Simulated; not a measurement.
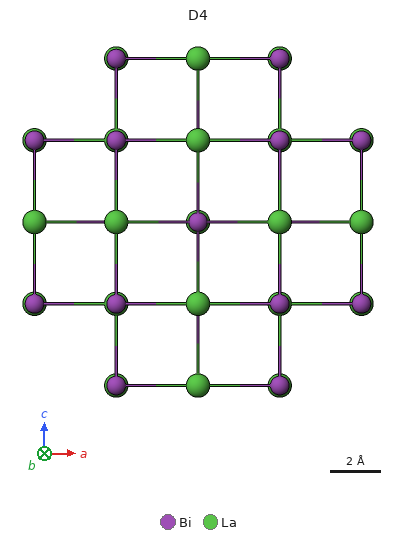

A crystal of LaBi (set up in Fm-3m), relaxed (cell and atoms) with several dispersion corrections. The picture shows the result with D4. A ball-and-stick model of the conventional cell (4 times the calculation's cell), seen along the b axis. Lengths and directions refer to the drawn axes.

Computed with an electronic-structure code: PBE, built-in PAW. Settings: plane-wave cutoff 420 eV; k-point mesh 7 × 7 × 7; occupations fermi-dirac; smearing width 0.05 eV; no spin polarisation; cell and atoms relaxed; force threshold 0.01 eV/Å.

```
dispersion correction  volume (Å³/atom)  a (Å)
                   D4            35.690  6.585
               D3(BJ)            35.516  6.574
                 none                 ?      ?
           D3(BJ)-ATM            35.668  6.584
```

Estimate the missing row from the others, and compare with the calculation.

Answer. With none the volume is the largest of the series, above D4 (35.690). The calculation gives 36.944 Å³/atom (a = 6.661 Å). In order of volume: D3(BJ) < D3(BJ)-ATM < D4 < none; the spread is 4.0 %.

Whether another phase lies lower wasn't checked.

Cost: 4 timed runs behind this (inputs of 2 atoms) took 3.9 to 5.6 s of wall time each, on 2 threads of Intel Xeon Platinum 8259CL (Skylake/Cascade Lake). For example: PBE+D4 cell relaxation, 3.9 s; PBE+D3(BJ) cell relaxation, 4.2 s; PBE cell relaxation, 5.6 s. The times give a sense of scale, and aren't a controlled comparison. The hosts were shared, and the program was a development build.
